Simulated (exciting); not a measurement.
**A series of single points on MgS**

System: MgS (F-43m, 2 atoms in the cell).
Method: Kohn-Sham DFT of a periodic cell, PBEsol, all-electron LAPW+lo, shipped species files, no spin polarisation (exciting sodium).

The 7 runs differ only in the geometry, by an even scaling of the cell at fixed fractional positions. The structure derives from a Materials Project entry.

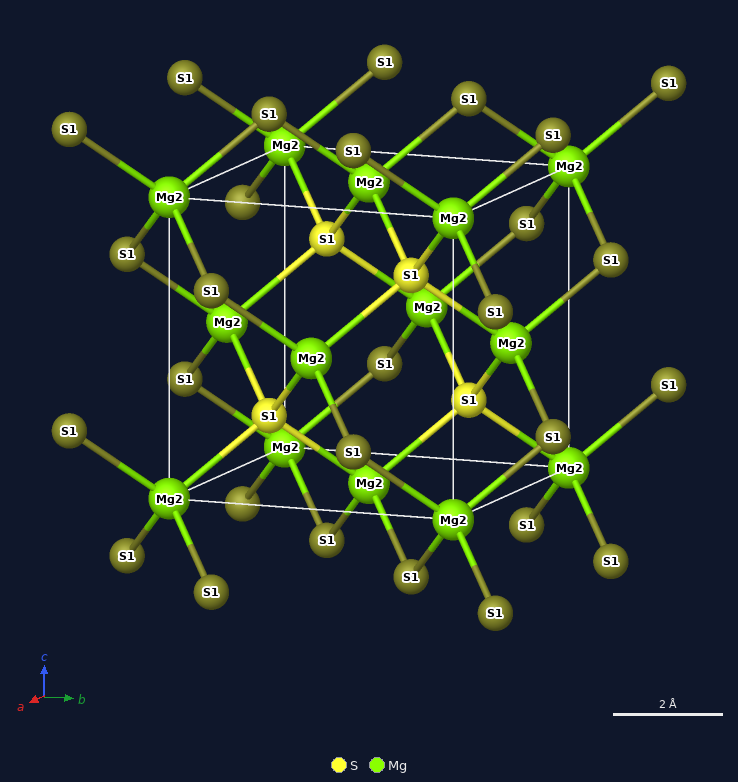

Figure 1. The structure of run 4 (ball-and-stick view of the cell 4 times as large as that of the calculation, set on its symmetry axes, seen slightly off an axis; neighbours outside the cell are drawn fainter; atoms are numbered from 1 in the order of the input). An atom can appear more than once, as a periodic image.

### Input of run 4
```
<input>
  <title>MgS</title>
  <structure speciespath="./" tshift="false">
    <crystal scale="1">
      <basevect>0.000000000000 5.353820966639 5.353820966639</basevect>
      <basevect>5.353820966639 0.000000000000 5.353820966639</basevect>
      <basevect>5.353820966639 5.353820966639 0.000000000000</basevect>
    </crystal>
    <species speciesfile="S.xml" rmt="1.9">
      <atom coord="0.250000000000 0.250000000000 0.250000000000"/>
    </species>
    <species speciesfile="Mg.xml" rmt="2">
      <atom coord="0.000000000000 0.000000000000 0.000000000000"/>
    </species>
  </structure>
  <groundstate do="fromscratch" ngridk="8 8 8" rgkmax="7.5" gmaxvr="14" lmaxapw="10" lmaxmat="10" lmaxvr="8" xctype="GGA_PBE_SOL" stype="Fermi Dirac" swidth="0.00183747" nempty="10" ValenceRelativity="iora*" epsengy="1e-05" epspot="1e-05" maxscl="60" tforce="true" outputlevel="normal"/>
</input>
```

Command:
```bash
OMP_NUM_THREADS=1 exciting_smp
```

Lattice vectors (Å) and fractional positions of run 4:
```
   0.000000    2.833120    2.833120
   2.833120    0.000000    2.833120
   2.833120    2.833120    0.000000
S   0.250000  0.250000  0.250000
Mg  0.000000  0.000000  0.000000
```

Run 3 has the same physical settings and fractional positions; its lattice vectors (Å) are:
```
   0.000000    2.814105    2.814105
   2.814105    0.000000    2.814105
   2.814105    2.814105    0.000000
```

### Results, with one run withheld

| run | volume per atom (Å³) | free energy per atom, from the lowest run given (meV) | gap on the mesh (eV) |
| --- | --- | --- | --- |
| 1 | 21.376 | 12.34 | 3.59 |
| 2 | 21.831 | 4.64 | 3.48 |
| 3 | 22.285 | ? | ? |
| 4 | 22.740 | 0.00 | 3.28 |
| 5 | 23.195 | 2.84 | 3.19 |
| 6 | 23.650 | 8.22 | 3.10 |
| 7 | 24.105 | 16.37 | 3.01 |

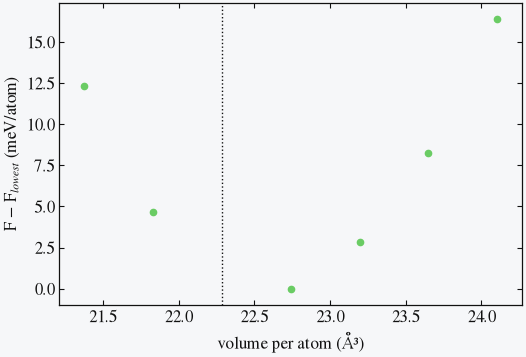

Figure 2. Free energy per atom of the runs given; the dotted line marks run 3.

Estimate the energy of run 3 from the others.

A cubic polynomial in V^(−2/3) (the Birch–Murnaghan form), fitted to the 6 runs given, misses them by at most 0.10 meV per atom. With x = V^(−2/3) − 0.12443 Å⁻², it reads F = 0.22316 − 846.66 x + 5.7744e+05 x² − 9.0119e+05 x³ (meV per atom). At run 3 it gives 0.62 meV per atom, and the run itself gives 0.50. The fit has its minimum at 22.583 Å³ per atom, where V d²F/dV² gives 56.9 GPa: the bulk modulus at this level, since symmetry fixes the shape and the positions. The gap on the mesh goes, without turning, from 3.59 eV in run 1 to 3.01 eV in run 7; run 3 has 3.38 eV. These are gaps of this functional on this mesh, which can miss the band edges; they aren't the measured gap.

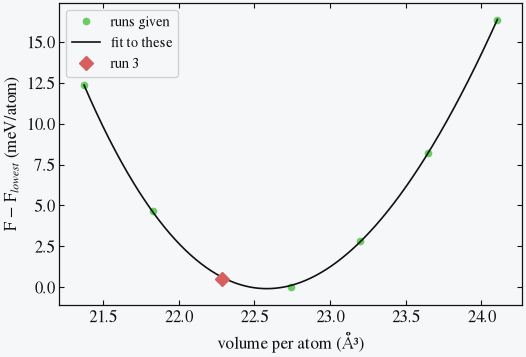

Figure 3. The fit and the withheld run.

### Some lines of the output (run 3)
```
[...]
 Fermi energy                               :         0.12102982
 Estimated fundamental gap                  :         0.12429475
 Absolute change in total energy   (target) :  0.133660E-03  ( 0.100000E-04)
 Total energy                               :      -598.57250732
 Fermi energy                               :         0.12102979
 Estimated fundamental gap                  :         0.12429485
 Absolute change in total energy   (target) :  0.229557E-04  ( 0.100000E-04)
 Total energy                               :      -598.57250469
 Fermi energy                               :         0.12102978
 Estimated fundamental gap                  :         0.12429486
 Absolute change in total energy   (target) :  0.263275E-05  ( 0.100000E-04)
 Total energy                               :      -598.57250489
 Absolute change in total energy   (target) :  0.200051E-06  ( 0.100000E-04)
 Total energy                               :      -598.57250486
```

Wall time of the runs with 2 atoms in the input: PBEsol equation of state (6 runs), 59 to 87 s each; PBEsol single point, 86 s. They ran on one thread of Intel Xeon Platinum 8488C (Sapphire Rapids). This isn't a like-for-like benchmark. The hosts were shared with other jobs, which can slow a run.
